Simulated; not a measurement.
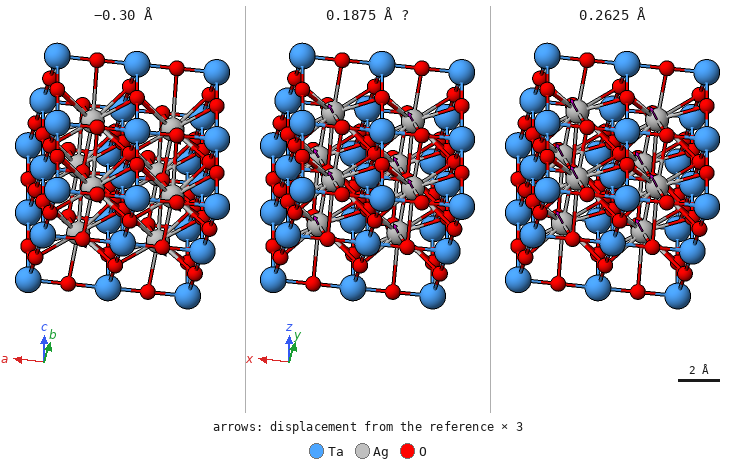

A crystal of TaAgO3 (Pm-3m): the whole Ag sublattice is shifted rigidly, along Cartesian [1 1 1], all else fixed. A ball-and-stick model of the cell of the calculation, repeated 2 × 2 × 2 with one cell outlined, seen from a free direction. Purple arrows: displacements from the reference.

The calculation used an electronic-structure code, DFT PBEsol, scalar-relativistic, plane waves, PAW. Set-up: plane-wave cutoff 420 eV; k-point mesh 8 × 8 × 8; occupations gaussian; smearing width 0.05 eV; no spin polarisation. Energies (free energies at the smearing named) are counted from the cell as listed in its source, which wasn't relaxed.

```tsv
displacement (Å)	E − E(ref) (meV/cell)
−0.3000	29.8
−0.1500	5.5
0.0000	0.0
0.0375	0.3
0.0750	1.2
0.1125	2.9
0.1875	?
0.2250	14.2
0.2625	20.9
```

> Fill in the missing row.

A straight line between the two neighbours gives 10.4 meV/cell. A cubic through the four nearest rows (0.0750, 0.1125, 0.2250, 0.2625) gives, with Lagrange weights, (−0.2000)(1.2) + (0.5000)(2.9) + (1.0000)(14.2) + (−0.3000)(20.9) = 9.1 meV/cell. The calculation gives 9.1 meV/cell, so the cubic is right to the digits shown and the straight line 1.3 meV/cell too high, as the curve bends upwards here.

The whole profile:

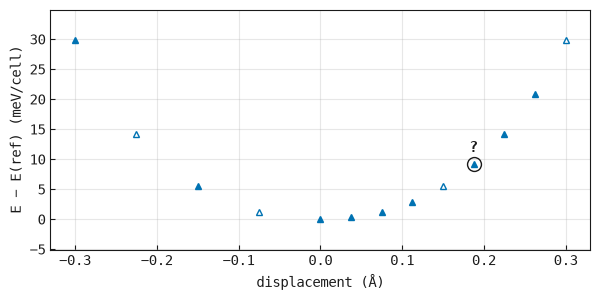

Timing: 9 of the runs behind this (PBEsol single point; inputs of 5 atoms) took 1.9 to 5.7 s of wall time each (median 5.5 s), on one thread (processor not recorded). The program was a development build.
